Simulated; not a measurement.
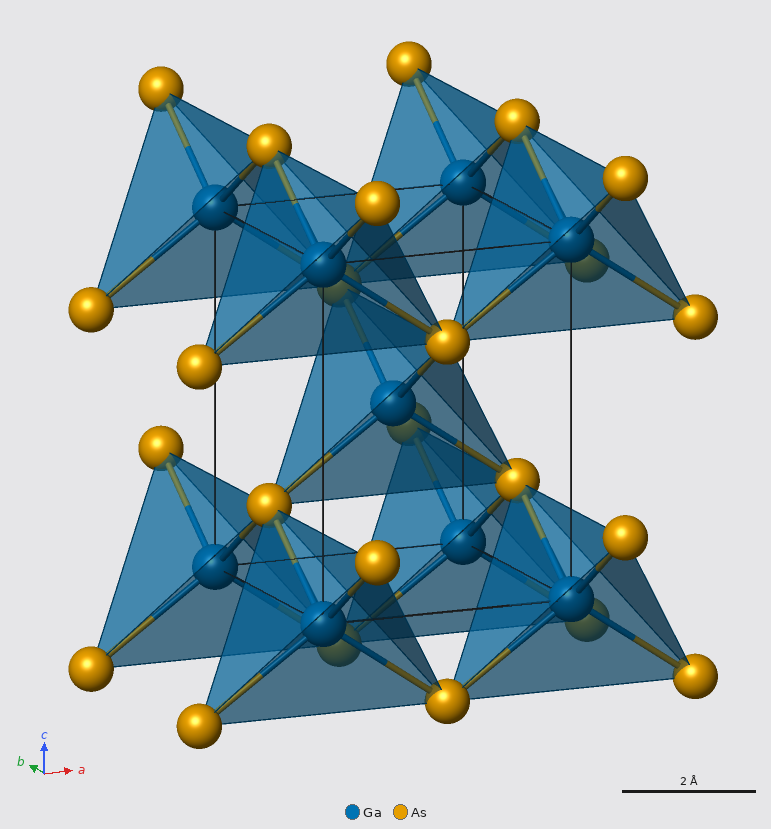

An orthographic polyhedral view of the structure, slightly off an axis. The conventional unit cell is drawn as a box. Some neighbours outside the box are added.

GaAs, space group I-4m2 (No. 119), a = 4.083 Å, b = 4.083 Å, c = 5.573 Å, α = 90.00°, β = 90.00°, γ = 90.00°. It goes back to a structure based on an entry of the Crystallography Open Database. The cell was then strained or its atoms displaced on purpose. It was run through an electronic-structure code as a DFT input.

This one geometry was computed with an electronic-structure code (DFT, plane waves, PAW) at three levels of theory: HSE06, PBE and r2SCAN. It was relaxed with r2SCAN and then strained.

Which level gives the highest pressure at this volume, and what does that say about its equilibrium volume?

Answer. Highest: PBE (1.3 GPa), which points to the largest equilibrium volume. Lowest, with the smallest volume: r2SCAN (-1.5 GPa). Levels within 0.5 GPa of each other can't be told apart.

How does the band gap change with the level of theory?

Answer. PBE: a gap of 0.17 eV, direct; r2SCAN: a gap of 0.65 eV, direct; HSE06: a gap of 1.04 eV, direct.

Collect the results in a table.

Answer.
| level | cutoff (eV) | k-mesh of the run's cell | gap (eV) | pressure (GPa) |
| --- | --- | --- | --- | --- |
| HSE06 | 420 | 6×6×6 | 1.04 | -0.9 |
| PBE | 420 | 8×8×8 | 0.17 | 1.3 |
| r2SCAN | 500 | 8×8×8 | 0.65 | -1.5 |

Gaps are taken on the k-mesh, the band path or extra points of each run.

Wall times with 2 atoms in the input: PBE single point, 1.6 s; r2SCAN single point, 3 s; HSE06 single point, 44 s. They ran on 4 threads of AMD EPYC 7B13 (Zen 3). Launch command: `dft run input.yaml --threads 4 --pin off --max-ram 5529MiB --backend cpu --events-out ev --progress --plain --runs-dir out`. This isn't a like-for-like benchmark. The hosts were shared, so the times are rough. The program was a development build.
